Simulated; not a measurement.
Single-point calculation, with input and output: Ti₁₈PO₃₅ (charge −1) (part 3 of 3)

The same run, continued: Ti₁₈PO₃₅ (defect cell, 54 atoms in the cell, total charge −1); DFT PBE, scalar-relativistic, plane waves, PAW, spin-polarised; cutoff 420 eV, 3×3×1 k-mesh, Gaussian smearing of 0.05 eV, collinear spins. The structure derives from an entry of the Crystallography Open Database.

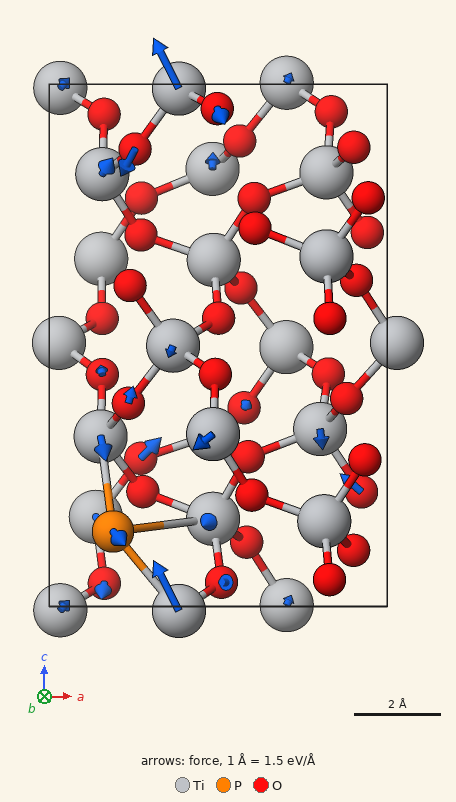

Fig. 1: Forces on the atoms as blue arrows (ball-and-stick view of the cell of the calculation, along the b axis); the smallest are left out. The largest act on Ti13 (2.02 eV/Å); Ti1 (1.86 eV/Å); O38 (1.32 eV/Å); O25 (1.13 eV/Å), among others. Atoms are counted from 1 in the order of the input and aren't labelled in the picture. The geometry is not a stationary point of this energy.

## Summary

- outcome: converged
- electrons treated: 432
- free energy: −65673.8586 eV
- Fermi energy: 5.740 eV
- gap on the k-point mesh: 0.69 eV
- net moment of the cell: 0.00 μB
- integrated absolute moment: 0.00 μB
- largest force (length of the vector): 2.018 eV/Å
- wall time: 3.7 min (CPU time 28 min)
- peak memory: 8.5 GiB

Warnings of the run: starting moments were lost or changed. The cell is charged and computed with a neutralising background, so its energy and pressure depend on the cell and aren't those of a real crystal.

Hardware: 8 threads of Arm Neoverse V1. The host was shared with other jobs. The program was a development build.
